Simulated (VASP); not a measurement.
## Core levels calculation of PtTe₂ (part 2 of 3)

Continued. System: PtTe₂ (18 atoms in the cell). Method: Kohn-Sham DFT of a periodic cell, PBEsol, VASP PAW PBE potentials, recommended, no spin polarisation (VASP 6.6.1); cutoff 520 eV, 5×5×3 k-mesh, methfessel-paxton of 0.1 eV. The structure derives from an entry of the Crystallography Open Database.

Geometry of the input (Å; fractional positions):
```
6.0150  3.4728  0.0000
-6.0150  3.4728  0.0000
0.0000  0.0000  10.4020
Te 0.3333  0.3333  0.1250
Te 0.3333  0.3333  0.6250
Te 0.6667  0.0000  0.1250
Te 0.6667  0.0000  0.6250
Te -0.0000  0.6667  0.1250
Te -0.0000  0.6667  0.6250
Te 0.3333  1.0000  0.3750
Te 0.3333  1.0000  0.8750
Te 0.6667  0.6667  0.3750
Te 0.6667  0.6667  0.8750
Te -0.0000  0.3333  0.3750
Te -0.0000  0.3333  0.8750
Pt 0.0000  0.0000  0.0000
Pt 0.0000  0.0000  0.5000
Pt 0.3333  0.6667  0.0000
Pt 0.3333  0.6667  0.5000
Pt 0.6667  0.3333  0.0000
Pt 0.6667  0.3333  0.5000
```

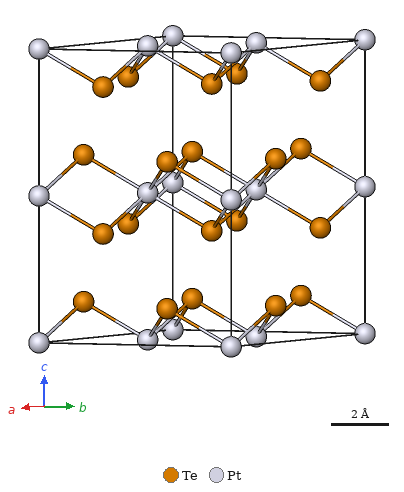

Figure 1. The structure (ball-and-stick view of the cell of the calculation, seen at an oblique angle).

### Parts of OUTCAR, continued
```
 k-point     1 :       0.0000    0.0000    0.0000
  band No.  band energies     occupation
      1      -5.5335      2.00000
      2      -4.8307      2.00000
      3      -3.6060      2.00000
      4      -3.1784      2.00000
      5      -3.1784      2.00000
      6      -3.1784      2.00000
      7      -3.1784      2.00000
      8      -3.1012      2.00000
      9      -3.1012      2.00000
     10      -3.1012      2.00000
     11      -3.1012      2.00000
     12      -1.9599      2.00000
     13       1.8209      2.00000
     14       1.8209      2.00000
     15       1.8782      2.00000
     16       2.4635      2.00000
     17       2.4635      2.00000
     18       2.4635      2.00000
     19       2.4635      2.00000
     20       2.4764      2.00000
     21       2.4764      2.00000
     22       2.6964      2.00000
     23       2.6964      2.00000
     24       2.7730      2.00000
     25       2.7730      2.00000
     26       3.0359      2.00000
     27       3.0359      2.00000
     28       3.0359      2.00000
     29       3.0359      2.00000
     30       4.0151      2.00000
     31       4.2245      2.00000
     32       4.2245      2.00000
     33       4.2245      2.00000
     34       4.2245      2.00000
     35       4.5574      2.00000
     36       4.5574      2.00000
     37       4.5574      2.00000
     38       4.5574      2.00000
     39       4.6676      2.00000
     40       4.6676      2.00000
     41       4.7617      2.00000
     42       4.7617      2.00000
     43       4.7954      2.00000
     44       4.7954      2.00000
     45       4.9260      2.00000
     46       4.9260      2.00000
     47       5.0904      2.00000
     48       5.0904      2.00000
     49       5.9946      2.00000
     50       5.9946      2.00000
     51       5.9946      2.00000
     52       5.9946      2.00000
     53       6.0769      2.00000
     54       6.4658      2.00000
     55       6.6050      2.00000
     56       6.6050      2.00000
     57       6.7864      2.00000
     58       6.7864      2.00000
     59       6.7864      2.00000
     60       6.7864      2.00000
     61       7.4528      2.00000
     62       7.6484      2.00000
     63       7.6484      2.00000
     64       8.2275      2.00000
     65       8.2275      2.00000
     66       8.6443      2.01460
     67       8.6443      2.01460
     68       8.6443      2.01460
     69       8.6443      2.01460
     70       9.9867     -0.00000
     71       9.9867     -0.00000
     72      10.1575     -0.00000
     73      11.1018      0.00000
     74      11.1018      0.00000
     75      11.2577      0.00000
     76      11.2577      0.00000
     77      11.2577      0.00000
     78      11.2578      0.00000

 k-point     2 :       0.2000   -0.0000    0.0000
  band No.  band energies     occupation
      1      -5.3819      2.00000
      2      -4.6819      2.00000
      3      -3.6189      2.00000
      4      -3.5594      2.00000
      5      -3.3783      2.00000
      6      -3.2529      2.00000
      7      -3.2228      2.00000
      8      -3.1806      2.00000
      9      -3.1124      2.00000
     10      -3.0544      2.00000
     11      -2.9107      2.00000
     12      -2.0534      2.00000
     13       1.7319      2.00000
     14       1.8763      2.00000
     15       2.0428      2.00000
     16       2.0866      2.00000
     17       2.1217      2.00000
     18       2.3553      2.00000
     19       2.5882      2.00000
     20       2.5972      2.00000
     21       2.7822      2.00000
     22       2.8152      2.00000
     23       2.8462      2.00000
     24       3.1086      2.00000
     25       3.1276      2.00000
     26       3.1536      2.00000
     27       3.3325      2.00000
     28       3.4195      2.00000
     29       3.4444      2.00000
     30       3.8671      2.00000
     31       4.0187      2.00000
     32       4.0412      2.00000
     33       4.0785      2.00000
     34       4.0856      2.00000
     35       4.2762      2.00000
     36       4.3706      2.00000
     37       4.4594      2.00000
     38       4.6201      2.00000
     39       4.6444      2.00000
     40       4.6881      2.00000
     41       4.7023      2.00000
     42       4.7219      2.00000
     43       5.0459      2.00000
     44       5.0668      2.00000
     45       5.0676      2.00000
     46       5.1196      2.00000
     47       5.1295      2.00000
     48       5.5198      2.00000
     49       5.8864      2.00000
     50       5.9154      2.00000
     51       5.9598      2.00000
     52       6.0330      2.00000
     53       6.1012      2.00000
     54       6.1015      2.00000
     55       6.1184      2.00000
     56       6.2453      2.00000
     57       6.3620      2.00000
     58       6.4180      2.00000
     59       6.8314      2.00000
     60       7.1269      2.00000
     61       7.4251      2.00000
     62       7.6409      2.00000
     63       7.7073      2.00000
     64       7.7381      2.00000
     65       8.5680      2.00057
     66       8.7245      2.07092
     67       8.8701      0.62115
     68       9.2114     -0.00000
     69       9.3584     -0.00000
     70       9.5729     -0.00000
     71       9.9322     -0.00000
     72      10.0678     -0.00000
     73      10.3542     -0.00000
     74      10.4308     -0.00000
     75      10.7052     -0.00000
     76      10.9396      0.00000
     77      10.9583      0.00000
     78      11.1798      0.00000

 k-point     3 :       0.4000    0.0000    0.0000
  band No.  band energies     occupation
      1      -4.9473      2.00000
      2      -4.3033      2.00000
      3      -4.2666      2.00000
      4      -3.6987      2.00000
      5      -3.4862      2.00000
      6      -3.4402      2.00000
      7      -3.4034      2.00000
      8      -3.2986      2.00000
      9      -3.1872      2.00000
     10      -3.0327      2.00000
     11      -2.6025      2.00000
     12      -2.2943      2.00000
     13       1.3426      2.00000
     14       1.8313      2.00000
     15       2.2500      2.00000
     16       2.3274      2.00000
     17       2.4880      2.00000
     18       2.4908      2.00000
     19       2.8221      2.00000
     20       2.9253      2.00000
     21       2.9528      2.00000
     22       3.0217      2.00000
     23       3.0592      2.00000
     24       3.1001      2.00000
     25       3.2742      2.00000
     26       3.3086      2.00000
     27       3.3604      2.00000
     28       3.5410      2.00000
     29       3.5775      2.00000
     30       3.7495      2.00000
     31       3.7797      2.00000
     32       4.0432      2.00000
     33       4.0667      2.00000
     34       4.1987      2.00000
     35       4.3077      2.00000
     36       4.3673      2.00000
     37       4.4731      2.00000
     38       4.5173      2.00000
     39       4.6172      2.00000
     40       4.7133      2.00000
     41       4.7243      2.00000
     42       5.0656      2.00000
     43       5.0886      2.00000
     44       5.1382      2.00000
     45       5.1682      2.00000
     46       5.2112      2.00000
     47       5.2839      2.00000
     48       5.2880      2.00000
     49       5.3333      2.00000
     50       5.4147      2.00000
     51       5.4898      2.00000
     52       5.9101      2.00000
     53       6.0929      2.00000
     54       6.1150      2.00000
     55       6.2991      2.00000
     56       6.4187      2.00000
     57       6.5192      2.00000
     58       6.5747      2.00000
     59       6.6422      2.00000
     60       7.0172      2.00000
     61       7.0664      2.00000
     62       7.6551      2.00000
     63       7.8173      2.00000
     64       8.0183      2.00000
     65       8.4183      2.00000
     66       8.7085      2.06454
     67       8.9568     -0.06496
     68       8.9950     -0.05711
     69       9.2481     -0.00000
     70       9.7417     -0.00000
     71       9.7492     -0.00000
     72       9.7898     -0.00000
     73      10.1077     -0.00000
     74      10.2351     -0.00000
     75      10.3926     -0.00000
     76      10.5026     -0.00000
     77      10.6098     -0.00000
     78      11.0708      0.00000

 k-point     4 :       0.2000    0.2000    0.0000
  band No.  band energies     occupation
      1      -5.0886      2.00000
      2      -4.4002      2.00000
      3      -3.8754      2.00000
      4      -3.8754      2.00000
      5      -3.4762      2.00000
      6      -3.4454      2.00000
      7      -3.4454      2.00000
      8      -3.1745      2.00000
      9      -3.1745      2.00000
     10      -2.8470      2.00000
     11      -2.8470      2.00000
     12      -2.2219      2.00000
     13       1.7832      2.00000
     14       1.7832      2.00000
     15       2.2057      2.00000
     16       2.2057      2.00000
     17       2.3516      2.00000
     18       2.3809      2.00000
     19       2.5637      2.00000
     20       2.5637      2.00000
     21       2.9390      2.00000
     22       2.9732      2.00000
     23       3.0231      2.00000
     24       3.1917      2.00000
     25       3.1917      2.00000
     26       3.3999      2.00000
     27       3.3999      2.00000
     28       3.6729      2.00000
     29       3.6729      2.00000
     30       3.7708      2.00000
     31       3.8336      2.00000
     32       3.8336      2.00000
     33       4.3074      2.00000
     34       4.3452      2.00000
     35       4.3452      2.00000
     36       4.4324      2.00000
     37       4.5217      2.00000
     38       4.5217      2.00000
     39       4.5577      2.00000
     40       4.5607      2.00000
     41       4.5607      2.00000
     42       4.6213      2.00000
     43       5.0922      2.00000
     44       5.0922      2.00000
     45       5.1530      2.00000
     46       5.1530      2.00000
     47       5.4884      2.00000
     48       5.5348      2.00000
     49       5.5348      2.00000
     50       5.6287      2.00000
     51       5.6866      2.00000
     52       5.6866      2.00000
     53       5.8280      2.00000
     54       5.8280      2.00000
     55       6.3049      2.00000
     56       6.3049      2.00000
     57       6.6964      2.00000
     58       7.1442      2.00000
     59       7.1442      2.00000
     60       7.2638      2.00000
     61       7.2905      2.00000
     62       7.2905      2.00000
     63       7.4568      2.00000
     64       7.5738      2.00000
     65       7.9898      2.00000
     66       8.3254      2.00000
     67       9.1288     -0.00050
     68       9.1288     -0.00050
     69       9.5184     -0.00000
     70       9.9041     -0.00000
     71      10.0903     -0.00000
     72      10.0903     -0.00000
     73      10.3339     -0.00000
     74      10.3339     -0.00000
     75      10.3495     -0.00000
     76      10.6217     -0.00000
     77      10.6577     -0.00000
     78      10.6577     -0.00000

 k-point     5 :       0.4000    0.2000    0.0000
  band No.  band energies     occupation
      1      -4.5475      2.00000
      2      -4.5475      2.00000
      3      -3.9724      2.00000
      4      -3.9145      2.00000
      5      -3.9145      2.00000
      6      -3.5445      2.00000
      7      -3.3414      2.00000
      8      -3.3414      2.00000
      9      -3.1721      2.00000
     10      -2.8477      2.00000
     11      -2.5070      2.00000
     12      -2.5070      2.00000
     13       1.6321      2.00000
     14       2.1490      2.00000
     15       2.1752      2.00000
     16       2.1752      2.00000
     17       2.7336      2.00000
     18       2.7412      2.00000
     19       2.7412      2.00000
     20       2.8211      2.00000
     21       2.8211      2.00000
     22       3.1181      2.00000
     23       3.1181      2.00000
     24       3.1660      2.00000
     25       3.2445      2.00000
     26       3.2445      2.00000
     27       3.2713      2.00000
     28       3.2713      2.00000
     29       3.3555      2.00000
     30       3.5613      2.00000
     31       3.7391      2.00000
     32       3.7391      2.00000
     33       4.2024      2.00000
     34       4.4497      2.00000
     35       4.4497      2.00000
     36       4.4770      2.00000
     37       4.5186      2.00000
     38       4.5186      2.00000
     39       4.5914      2.00000
     40       4.5914      2.00000
     41       4.7105      2.00000
     42       4.8098      2.00000
     43       5.1695      2.00000
     44       5.1695      2.00000
     45       5.1865      2.00000
     46       5.2561      2.00000
     47       5.3378      2.00000
     48       5.3378      2.00000
     49       5.5127      2.00000
     50       5.7604      2.00000
     51       5.7799      2.00000
     52       6.2025      2.00000
     53       6.2025      2.00000
     54       6.2787      2.00000
     55       6.2787      2.00000
     56       6.3654      2.00000
     57       6.4645      2.00000
     58       6.4645      2.00000
     59       6.4914      2.00000
     60       6.9997      2.00000
     61       6.9997      2.00000
     62       7.6666      2.00000
     63       7.6666      2.00000
     64       7.9688      2.00000
     65       7.9688      2.00000
     66       8.1006      2.00000
     67       9.2279     -0.00000
     68       9.2279     -0.00000
     69       9.2684     -0.00000
     70       9.4448     -0.00000
     71       9.8169     -0.00000
     72       9.8169     -0.00000
     73       9.9897     -0.00000
     74      10.1288     -0.00000
     75      10.1288     -0.00000
     76      10.7931     -0.00000
     77      10.7931     -0.00000
     78      11.3324      0.00000

 [... the levels of 6 k-points are left out ...]

 k-point    12 :      -0.2000   -0.4000    0.3333
  band No.  band energies     occupation
      1      -4.4232      2.00000
      2      -4.4232      2.00000
      3      -4.2051      2.00000
      4      -4.2051      2.00000
      5      -3.8329      2.00000
      6      -3.7885      2.00000
      7      -3.0109      2.00000
      8      -2.9575      2.00000
      9      -2.9575      2.00000
     10      -2.8950      2.00000
     11      -2.7238      2.00000
     12      -2.7238      2.00000
     13       1.5473      2.00000
     14       2.0594      2.00000
     15       2.0594      2.00000
     16       2.1799      2.00000
     17       2.6696      2.00000
     18       2.6696      2.00000
     19       2.7998      2.00000
     20       2.8924      2.00000
     21       2.8924      2.00000
     22       3.1625      2.00000
     23       3.1669      2.00000
     24       3.1669      2.00000
     25       3.2040      2.00000
     26       3.2040      2.00000
     27       3.2860      2.00000
     28       3.2860      2.00000
     29       3.3613      2.00000
     30       3.5946      2.00000
     31       4.0600      2.00000
     32       4.0769      2.00000
     33       4.0769      2.00000
     34       4.3499      2.00000
     35       4.3499      2.00000
     36       4.4179      2.00000
     37       4.4179      2.00000
     38       4.6274      2.00000
     39       4.6274      2.00000
     40       4.6298      2.00000
     41       4.6602      2.00000
     42       4.8497      2.00000
     43       5.1889      2.00000
     44       5.2125      2.00000
     45       5.2616      2.00000
     46       5.2616      2.00000
     47       5.2643      2.00000
     48       5.2643      2.00000
     49       5.6734      2.00000
     50       5.7744      2.00000
     51       5.8904      2.00000
     52       6.0114      2.00000
     53       6.0114      2.00000
     54       6.0119      2.00000
     55       6.3423      2.00000
     56       6.3980      2.00000
     57       6.3980      2.00000
     58       6.8074      2.00000
     59       6.8074      2.00000
     60       6.9506      2.00000
     61       6.9506      2.00000
     62       6.9950      2.00000
     63       6.9950      2.00000
     64       8.1549      2.00000
     65       8.3261      2.00000
     66       8.3261      2.00000
     67       8.8571      0.83195
     68       8.8571      0.83195
     69       9.5551     -0.00000
     70       9.7141     -0.00000
     71       9.9800     -0.00000
     72       9.9800     -0.00000
     73      10.3656     -0.00000
     74      10.5251     -0.00000
     75      10.5251     -0.00000
     76      10.8934      0.00000
     77      10.8934      0.00000
     78      10.9407      0.00000
 [bands above 78 left out]

------------------------ aborting loop because EDIFF is reached ----------------------------------------

  FORCE on cell =-STRESS in cart. coord.  units (eV):
  Direction    XX          YY          ZZ          XY          YZ          ZX
  --------------------------------------------------------------------------------------
  -------------------------------------------------------------------------------------
  Total       11.5588095     11.5588095      8.6803798      0.0000000      0.0000000      0.0000000
  in kB       42.6153644     42.6153643     32.0030840      0.0000000      0.0000000      0.0000000
  external PRESSURE =      39.0779376 kB  Pullay stress =       0.0000000 kB

 VOLUME and BASIS-vectors are now :
 -----------------------------------------------------------------------------
  energy-cutoff  :      520.00
  volume of cell :      434.57
      direct lattice vectors                 reciprocal lattice vectors
     6.015000000  3.472761869  0.000000000     0.083125520  0.143977623  0.000000000
    -6.015000000  3.472761869  0.000000000    -0.083125520  0.143977623  0.000000000
     0.000000000  0.000000000 10.402000000     0.000000000  0.000000000  0.096135359

 POSITION                                       TOTAL-FORCE (eV/Angst)
 -----------------------------------------------------------------------------------
     -0.00000      2.31517      1.30025        -0.000000      0.000000      0.769662
     -0.00000      2.31517      6.50125         0.000000     -0.000000      0.769662
      4.01000      2.31517      1.30025        -0.000000     -0.000000      0.769662
      4.01000      2.31517      6.50125        -0.000000     -0.000000      0.769662
     -4.01000      2.31517      1.30025        -0.000000     -0.000000      0.769662
     -4.01000      2.31517      6.50125         0.000000     -0.000000      0.769662
      2.00500      1.15759      3.90075         0.000000     -0.000000     -0.769662
      2.00500      1.15759      9.10175        -0.000000      0.000000     -0.769662
      0.00000      4.63035      3.90075         0.000000      0.000000     -0.769662
      0.00000      4.63035      9.10175        -0.000000     -0.000000     -0.769662
     -2.00500      1.15759      3.90075         0.000000      0.000000     -0.769662
     -2.00500      1.15759      9.10175        -0.000000      0.000000     -0.769662
      0.00000      0.00000      0.00000         0.000000     -0.000000      0.000000
      0.00000      0.00000      5.20100         0.000000     -0.000000      0.000000
     -2.00500      3.47276      0.00000         0.000000     -0.000000      0.000000
     -2.00500      3.47276      5.20100         0.000000     -0.000000      0.000000
      2.00500      3.47276      0.00000         0.000000     -0.000000      0.000000
      2.00500      3.47276      5.20100         0.000000     -0.000000      0.000000
 -----------------------------------------------------------------------------------
    total drift:                               -0.000000      0.000000     -0.000000

  FREE ENERGIE OF THE ION-ELECTRON SYSTEM (eV)
  ---------------------------------------------------
  free  energy   TOTEN  =       -91.2815599968 eV

  energy  without entropy=      -91.2836878061  energy(sigma->0) =      -91.28226927
```

### CONTCAR
```
Te2Pt
   1.00000000000000
     6.0149999999999997    3.4727618690000002    0.0000000000000000
    -6.0149999999999997    3.4727618690000002    0.0000000000000000
     0.0000000000000000    0.0000000000000000   10.4019999999999992
  Te              Pt
    12     6
Direct
     0.3333333332999970    0.3333333333999988    0.1250000000000000
     0.3333333332999970    0.3333333333999988    0.6250000000000000
     0.6666666667000030    0.0000000000000000    0.1250000000000000
     0.6666666667000030    0.0000000000000000    0.6250000000000000
     0.0000000000000000    0.6666666667000030    0.1250000000000000
     0.0000000000000000    0.6666666667000030    0.6250000000000000
     0.3333333332999970    0.0000000000000000    0.3750000000000000
     0.3333333332999970    0.0000000000000000    0.8750000000000000
     0.6666666667000030    0.6666666666000012    0.3750000000000000
     0.6666666667000030    0.6666666666000012    0.8750000000000000
     0.0000000000000000    0.3333333332999970    0.3750000000000000
```

Time and hardware: the VASP run behind this (18 atoms in its input) needed 3.5 min on 4 MPI ranks of Intel Xeon Platinum 8259CL (Skylake/Cascade Lake). Command: `mpirun -np 4 vasp_std > vasp.out`. The host was shared, so the time is rough.
